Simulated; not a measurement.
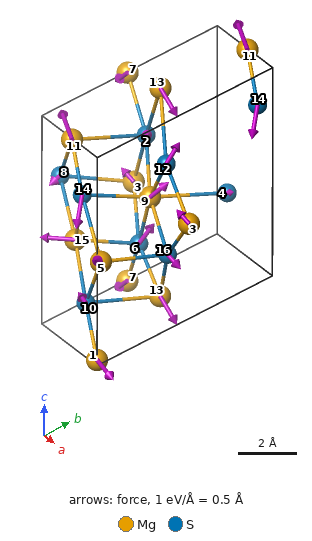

Starting geometry of a crystal of MgS (built on the database structure type) with the computed forces as purple arrows. Style: ball-and-stick. Shown: the cell of the calculation, reduced to other axes, slightly off an axis. Lengths and directions refer to the drawn axes.

Case: shaken.

Computed with DFT, PBEsol, plane waves, PAW. (plane-wave cutoff 420 eV; k-point mesh 4 × 4 × 4; occupations fermi dirac; smearing width 0.05 eV; no spin polarisation; cell and atoms relaxed; force threshold 0.01 eV/Å; at most 120 steps)

What follows when this structure is relaxed?

It isn't relaxed: the largest force vector, on Mg11, is 3.71 eV/Å. The final displacements follow the starting forces only in part (cosine between the two patterns 0.82). Over 4 accepted moves (5 points after the start) the energy falls by 3.103 eV per cell of the calculation. The largest force component goes from 3.4 to 0.00034 eV/Å. Pressure: 2.18 GPa at the start and 0.00 GPa at the end. At 1 point the geometry stayed and the basis and grid were re-selected for the new cell (energy shift of 0.2 meV per cell of the calculation at most each time). The atom that moves furthest relative to the cell is S12 (0.37 Å roughly along [−2 2 1]). By element the largest moves are S 0.37 Å, Mg 0.35 Å. Cell: a 7.216 → 7.329 Å (+1.6 %), b 7.368 → 7.329 Å (−0.5 %), c 7.395 → 7.329 Å (−0.9 %), α 60.4° → 60.0°, β 89.7° → 90.0°, γ 61.0° → 60.0°. Volume −2.1 %. Some distances before and after: S12–Mg15 3.076 → 2.591 Å, Mg11–S14 2.179 → 2.591 Å, S12–Mg13 2.996 → 2.591 Å, Mg1–S6 2.946 → 2.591 Å. Bond angles that change, for instance: S6–Mg1–S12 157.5° → 180.0°, S2–Mg11–S16 159.3° → 180.0°, Mg1–S12–Mg3 110.5° → 90.0°. The space group (tolerance 0.01 Å) goes from P1 (No. 1) to Fm-3m (No. 225). The run took 2.7 min on 1 × NVIDIA H100 80GB HBM3 with 2 threads of AMD EPYC 7R13 Processor (Zen 3) (shared host), peak memory 1.1 GiB.
